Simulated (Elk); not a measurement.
The coordinates of a crystal:

```
Nd N
1.0
     5.13200    0.00000    0.00000
     0.00000    5.13200    0.00000
     0.00000    0.00000    5.13200
Nd N
4 4
Direct
  0.50000 0.00000 0.00000
  0.50000 0.50000 0.50000
  0.00000 0.00000 0.50000
  0.00000 0.50000 0.00000
  0.00000 0.00000 0.00000
  0.00000 0.50000 0.50000
  0.50000 0.00000 0.50000
  0.50000 0.50000 0.00000
```

Work out the structure from the coordinates.

Answer. The formula is NdN. The lattice is face-centred cubic and the space group Fm-3m (No. 225). The structure is of the kind named rock salt (NaCl type). Atoms per cell: 8 (4 Nd, 4 N). The neighbours of Nd are six N in an octahedral arrangement at 2.57 Å. N is coordinated by six Nd in an octahedral arrangement at 2.57 Å. The bonds build a three-dimensional framework.

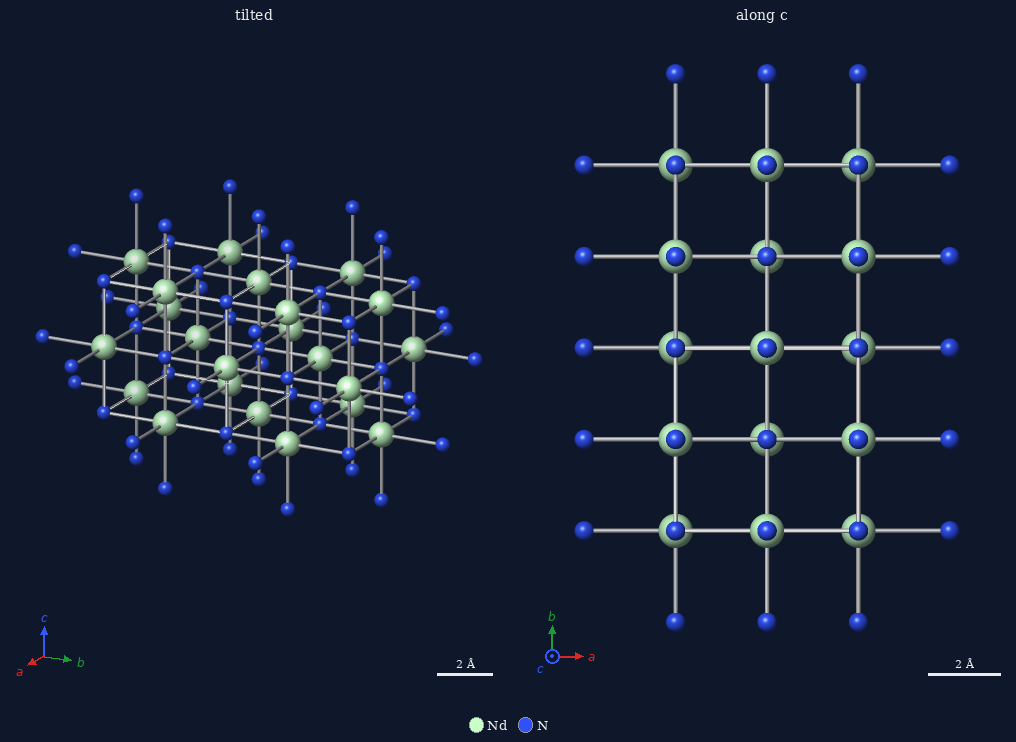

A ball-and-stick rendering, viewed slightly off an axis and along the c axis. The solid frame is a single conventional unit cell within a 1×2×1 block. A few atoms beyond the faces are included. Colours: neodymium light green, nitrogen blue.

The structure comes from a structure as deposited in the Crystallography Open Database. Earlier steps of the study may have refined or changed the cell and positions. It was the input of a calculation with Elk.

Cost: the Elk run behind this (2 atoms in its input) took 6.4 min of wall time on one thread (processor not recorded).
